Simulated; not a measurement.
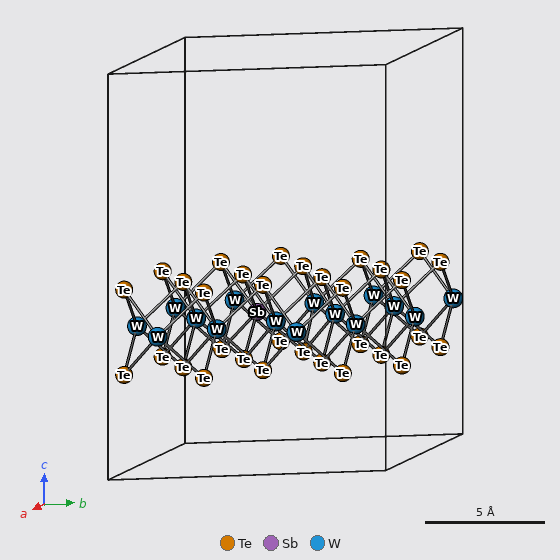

View slightly off an axis, drawn as a ball-and-stick model. One supercell is framed, with atoms on its boundary repeated. The host is Te2W, in a cell of 36 sites, and the cell is neutral.

Q: What kind of defect was put in?

A: Antimony on a tungsten site (a substitutional impurity). It is bonded to six Te in a distorted trigonal prismatic arrangement at about 2.6 to 2.9 Å. Some metal-metal contacts may not be counted.

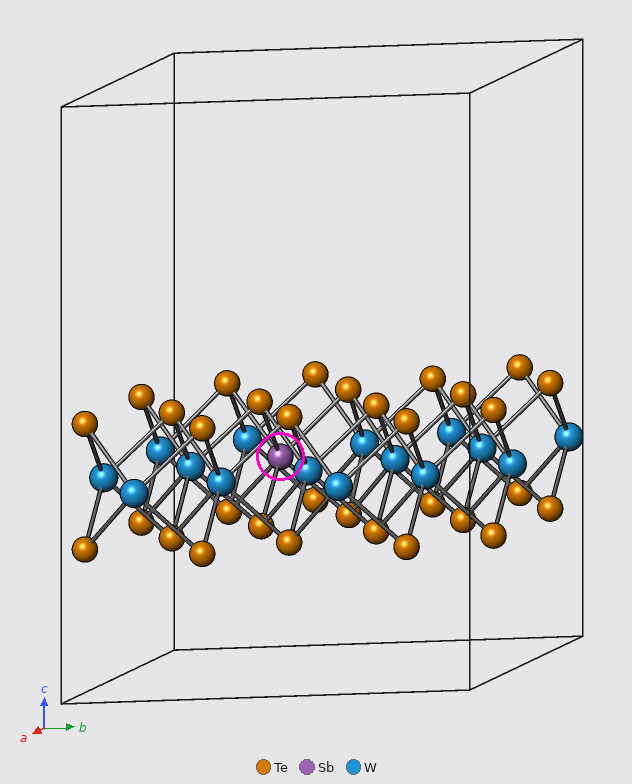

The same cell with a ring at the defect's site.

Origin of the cell: a structure listed in the Materials Project, repeated into a supercell with a point defect put in. Earlier steps of the study, as a rule a relaxation of our own, may have changed the cell and positions, so they can lie some per cent off the listed ones. It was set up as input for a calculation with the program.

Run time: the PBE+D3(BJ) relaxation behind this (36 atoms in its input) was stopped at its time limit after 36 min of wall time on 4 threads of Intel Xeon 6975P-C (Granite Rapids), with a peak memory of 8.5 GiB. The machine was shared, and the program was a development build.
